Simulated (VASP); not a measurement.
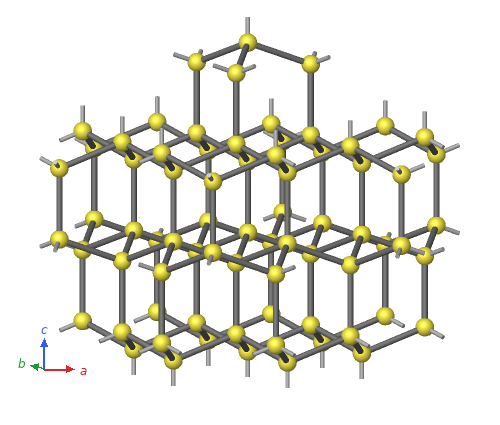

A cut-out of a periodic net derived from a crystal structure. Nodes are coloured by topological kind. Short stubs are edges that leave the cut-out.

Question: What net is this?

Answer: A uninodal 4-connected, three-periodic net. It is the lon net, known from lonsdaleite, wurtzite and tridymite.

Question: Give point symbol and coordination sequence.

Answer: 6^6, sequence 4, 12, 25, 44, 67, 96.

Where the net comes from. GaAs (space group P6_3mc, No. 186). Coordinates: coordinates from a relaxation with VASP Kohn-Sham DFT of a periodic cell, PBE, VASP PAW PBE potentials, recommended, release 54 in VASP. Bonds are taken as As–Ga below 2.8 Å; no other contact counts. The graph is simplified in the usual way: terminal and isolated atoms are pruned, two-connected atoms become edges. As and Ga are 4-connected nodes.

Timing: the PBE cell relaxation behind this (4 atoms in its input) took 3.6 min on one MPI rank of AMD EPYC 7R43 (Zen 3). Command: `mpirun -np 1 vasp_std > vasp.out`. The host was shared, so the time is rough.
